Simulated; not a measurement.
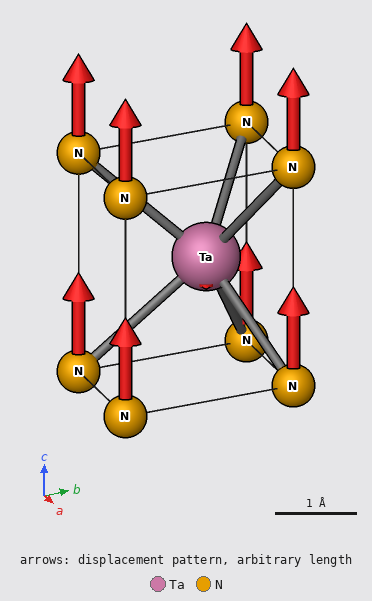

One vibrational mode of solid TaN relaxed at 50 GPa at the zone centre. Displacements are drawn as red arrows; their common scale and sign are arbitrary. A ball-and-stick model of the cell of the calculation, seen slightly off an axis.

Theory: DFT LDA, scalar-relativistic, plane waves, PAW. (plane-wave cutoff 420 eV; k-point mesh 18 × 18 × 14; occupations fermi dirac; smearing width 0.15 eV; target pressure 50 GPa; no spin polarisation)

The frequencies depend somewhat on the k-mesh and the smearing.

### Describe the mode and give its frequency.

This is the A₂″ mode at 704 cm⁻¹, the highest optical level, infrared-active by symmetry. The N sublattice moves against the Ta sublattice, along c; the kinetic energy is shared as N 93 %, Ta 7 %. In this calculation the crystal has no gap, so free carriers would screen its infrared response.

Cost: the LDA phonon run behind this took 51 s of wall time on one thread of Intel Xeon 6975P-C (Granite Rapids), with a peak memory of 0.82 GiB. The host was shared, so the time is rough. The program was a development build.
